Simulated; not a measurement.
A series of calculations on Al15SiAs16

Part 1: Relaxation

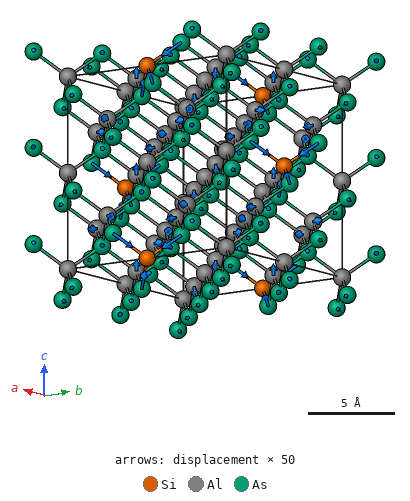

A relaxation of a defect cell of composition Al$_{15}$SiAs$_{16}$. The starting structure is drawn; blue arrows show the displacements, 50 times their true length.

Style: ball-and-stick. Shown: the conventional cell (2 times the calculation's cell), from a free direction. Lengths and directions refer to the drawn axes.

Case: Si on a Al site (a), charge +0, atoms relaxed at the host's cell.

All numbers below come from DFT PBE, scalar-relativistic, plane waves, PAW.

The input:
```yaml
crystal:
  lattice:
    - [-5.7279123634, 5.7279123634, 5.7279123634]
    - [5.7279123634, -5.7279123634, 5.7279123634]
    - [5.7279123634, 5.7279123634, -5.7279123634]
  atoms:
    - { symbol: Si, position: [0.5, 0.0, 0.5], spin: 0.2 }
    - { symbol: Al, position: [0.5, 0.25, 0.25] }
    - { symbol: Al, position: [0.5, 0.5, 0.0] }
    - { symbol: Al, position: [0.75, 0.75, 0.5] }
    - { symbol: Al, position: [0.5, 0.75, 0.75] }
    - { symbol: Al, position: [0.75, 0.0, 0.25] }
    - { symbol: Al, position: [0.75, 0.25, 0.0] }
    - { symbol: Al, position: [0.0, 0.5, 0.5] }
    - { symbol: Al, position: [0.75, 0.5, 0.75] }
    - { symbol: Al, position: [0.0, 0.75, 0.25] }
    - { symbol: Al, position: [0.0, 0.0, 0.0] }
    - { symbol: Al, position: [0.25, 0.25, 0.5] }
    - { symbol: Al, position: [0.0, 0.25, 0.75] }
    - { symbol: Al, position: [0.25, 0.5, 0.25] }
    - { symbol: Al, position: [0.25, 0.75, 0.0] }
    - { symbol: Al, position: [0.25, 0.0, 0.75] }
    - { symbol: As, position: [0.75, 0.0, 0.5], spin: 0.2 }
    - { symbol: As, position: [0.75, 0.25, 0.25] }
    - { symbol: As, position: [0.75, 0.5, 0.0] }
    - { symbol: As, position: [0.0, 0.75, 0.5] }
    - { symbol: As, position: [0.75, 0.75, 0.75] }
    - { symbol: As, position: [0.0, 0.0, 0.25] }
    - { symbol: As, position: [0.0, 0.25, 0.0] }
    - { symbol: As, position: [0.25, 0.5, 0.5] }
    - { symbol: As, position: [0.0, 0.5, 0.75] }
    - { symbol: As, position: [0.25, 0.75, 0.25], spin: 0.2 }
    - { symbol: As, position: [0.25, 0.0, 0.0] }
    - { symbol: As, position: [0.5, 0.25, 0.5], spin: 0.2 }
    - { symbol: As, position: [0.25, 0.25, 0.75] }
    - { symbol: As, position: [0.5, 0.5, 0.25] }
    - { symbol: As, position: [0.5, 0.75, 0.0] }
    - { symbol: As, position: [0.5, 0.0, 0.75], spin: 0.2 }
  host:
    lattice:
      - [0.0, 2.8639561817, 2.8639561817]
      - [2.8639561817, 0.0, 2.8639561817]
      - [2.8639561817, 2.8639561817, 0.0]
    atoms:
      - { symbol: Al, position: [0.0, 0.0, 0.0] }
      - { symbol: As, position: [0.75, 0.75, 0.75] }
basis:
  ecutwfc: 420
  xc_grid: 2
kpoints:
  mp_grid: { grid: [2, 2, 2], shift: [0.5, 0.5, 0.5] }
hamiltonian:
  xc: pbe
scf:
  occupations: { method: gaussian, width: 0.01 }
output:
  forces: true
  stress: false
  eigenvalues: true
  populations: true
  charged_corrections:
    defect_position: [0.5, 0.0, 0.5]
    epsilon: [[11.5641, 0.0, 0.0], [0.0, 11.5641, 0.0], [0.0, 0.0, 11.5641]]
magnetization:
  spin_polarized: true
relax:
  adjacent_minimum: "off"
  f_tol: 0.025
  max_steps: 45
```

Run as
```bash
dft run input.yaml --threads 4 --pin off --max-ram 6144MiB --backend cpu --events-out ev --progress --plain --runs-dir out
```

Q: Atoms of which element are displaced furthest, and by how much?

A: Arsenic: up to 0.030 Å, against 0.015 Å for aluminium.

Q: What happened in the run?

A: Over 2 geometry steps the energy falls by 22.6 meV per cell of the calculation. Largest force component: 0.13 eV/Å at the start, 0.0057 eV/Å at the end. The largest moves, 0.030 Å, are those of As17, As26, As28 and As32. As28 goes along [−1 1 −1]. By element the largest moves are As 0.030 Å, Al 0.015 Å. Si stays in place. The lattice vectors keep their values. Near-neighbour distances that change, for instance: Si1–As17 2.480 → 2.450 Å, Al10–As26 2.480 → 2.498 Å, Al10–As20 2.480 → 2.473 Å. The run took about 7 core-minutes on a shared host.

Part 2: Relaxation

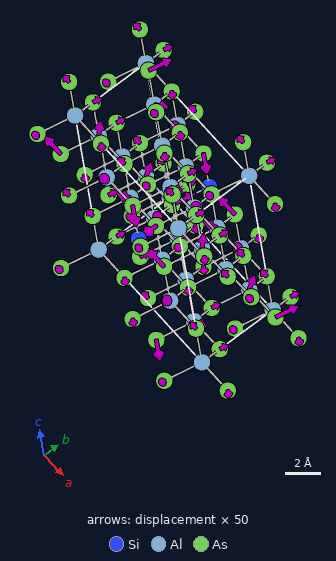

A relaxation of a defect cell of composition Al$_{15}$SiAs$_{16}$ (cell charge +1). The starting structure is drawn; purple arrows show the displacements, 50 times their true length.

A ball-and-stick model of the cell of the calculation, seen slightly off an axis.

Case: Si on a Al site (a), charge +1, atoms relaxed at the host's cell.

The calculation used DFT PBE, scalar-relativistic, plane waves, PAW. Settings: plane-wave cutoff 420 eV; k-point mesh 2 × 2 × 2; occupations gaussian; smearing width 0.01 eV; mesh shifted by (0.5, 0.5, 0.5); no spin polarisation; atoms relaxed in a fixed cell; force threshold 0.025 eV/Å; at most 45 steps.

Atoms of which element are displaced furthest, and by how much?

Answer. Arsenic: up to 0.033 Å, against 0.020 Å for aluminium.

What happened in the run?

Answer. After 2 geometry steps the energy has fallen by 35.7 meV per cell of the calculation. Largest force component: 0.19 eV/Å at the start, 0.0061 eV/Å at the end. The largest moves, 0.033 Å, are those of As atoms. Largest moves by element: As 0.033 Å, Al 0.020 Å. Si stays in place. The cell doesn't change. Near-neighbour distances that change, for instance: As–Si 2.450 → 2.418 Å, Al–As 2.498 → 2.518 Å, Al–As 2.473 → 2.466 Å, Al–As 2.483 → 2.488 Å. The run took about 3 core-minutes on a shared host.

Limits of the set-up: the cell is charged, on a uniform background, and energies carry no finite-size correction.

Part 3: Defect

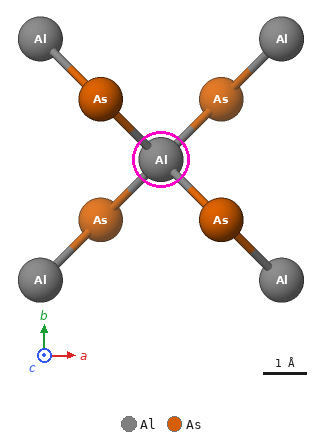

Perfect AlAs. Style: ball-and-stick. Shown: the atoms within 4.6 Å of one point, in a slice 4.2 Å thick across the line of sight, along the c axis.

Computed with DFT PBE, scalar-relativistic, plane waves, PAW. Settings: plane-wave cutoff 420 eV; k-point mesh 2 × 2 × 2; occupations gaussian; smearing width 0.01 eV; mesh shifted by (0.5, 0.5, 0.5); no spin polarisation. The cell is small and the k-mesh coarse, so the numbers are rough. A uniform background neutralises the charged cell. The axes drawn are those of the host's conventional cell.

An aluminium atom is replaced by silicon at the ringed place, in charge state +1. The supercell has 32 sites, and the atoms are relaxed at the host's cell.

Question: Predict the relaxed surroundings of the defect.

Answer: In the host the Al atom has 4 As at 2.48 Å; the Si atom ends with 4 As at 2.42 Å. Of the host's atoms, an arsenic atom moves furthest from its site, by 0.06 Å.

The relaxed defect, seen from the same direction:

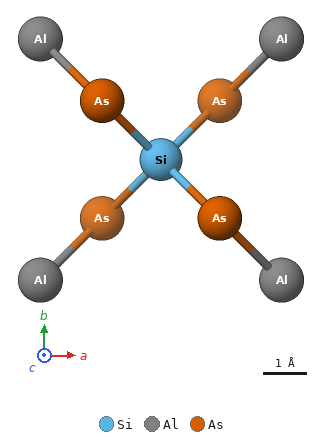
